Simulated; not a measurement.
## Zn$_{12}$HO$_{12}$: geometry relaxation (part 4 of 4)

The same run, continued: Zn$_{12}$HO$_{12}$ (slab, 25 atoms in the cell); DFT PBE+D3(BJ), scalar-relativistic, plane waves, PAW, spin-polarised; cutoff 420 eV, 4×5×1 k-mesh, Gaussian smearing of 0.05 eV, collinear spins. The structure derives from an entry of the Crystallography Open Database. The input holds or restrains some coordinates.

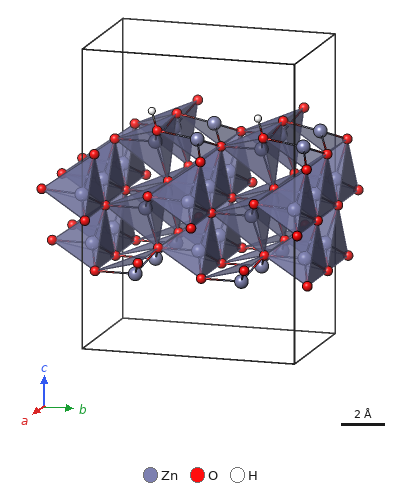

Figure 1. The geometry at step 6 of the log (polyhedral view of the 1 × 2 repeat of the cell, with the vacuum cut short, seen slightly off an axis; polyhedra are completed across the faces of the cell).

## Notes

Warnings of the run: starting moments were lost or changed; the exchange-correlation potential is rough where the density is thin.

The PBE+D3(BJ) relaxation behind this (25 atoms in its input) took 5.2 min of wall time on 8 threads of Intel Xeon Platinum 8488C (Sapphire Rapids), with a peak memory of 4.8 GiB. The host was shared, and the program was a development build.
